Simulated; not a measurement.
```cif
data_structure
_symmetry_space_group_name_H-M 'P 1'
_symmetry_Int_Tables_number 1
_cell_length_a 3.9737
_cell_length_b 3.9737
_cell_length_c 31.4434
_cell_angle_alpha 90.000
_cell_angle_beta 90.000
_cell_angle_gamma 120.000
_cell_volume 429.99
loop_
_atom_site_label
_atom_site_type_symbol
_atom_site_fract_x
_atom_site_fract_y
_atom_site_fract_z
_atom_site_occupancy
Te1 Te 0.66667 0.33333 0.45521 1
Pt1 Pt 0.00000 0.00000 0.50000 1
Te2 Te 0.33333 0.66667 0.54479 1
```

Method: DFT HSE06, scalar-relativistic, plane waves, PAW.

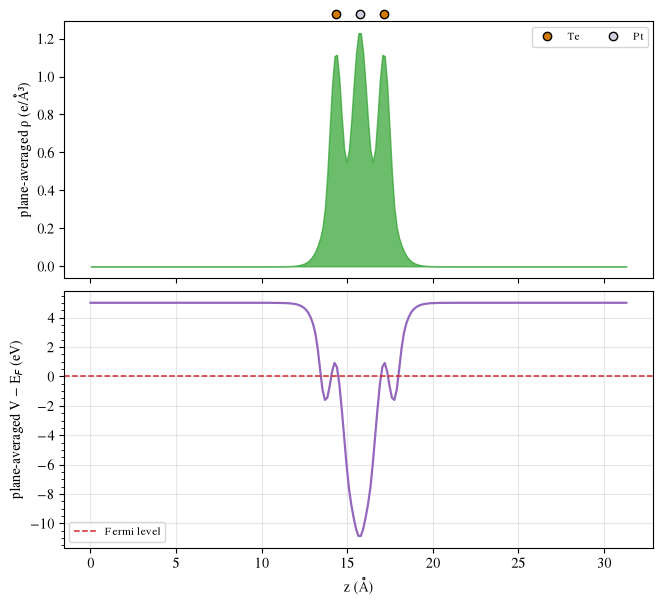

Te₂Pt (slab). Plane average of the electrostatic potential energy of an electron and of the valence charge density (pseudo) across the slab. Circles mark the heights of the atoms.

The density is the valence pseudo-density of a PAW calculation; it isn't the true density close to the nuclei.

### How far above the Fermi level of the calculation is the vacuum level?

5.0 eV. The slab has a gap, so where the Fermi level lies in it, or at its edge, is a convention, and this isn't a work function in the metallic sense.

### How thick is the slab, and how wide the vacuum?

The outermost nuclei are 2.8 Å apart, in 3 atomic planes; the rest of the cell's height, 28.6 Å, is vacuum.

The run behind this (3 atoms in its input) needed 4.1 min (wall time) on 2 threads of Arm Neoverse V1, with a peak memory of 4.6 GiB. Command: `dft run input.yaml --threads 2 --pin off --max-ram 5120MiB --backend cpu --events-out ev --progress --plain --runs-dir out`. The host was shared with other jobs. The program was a development build.
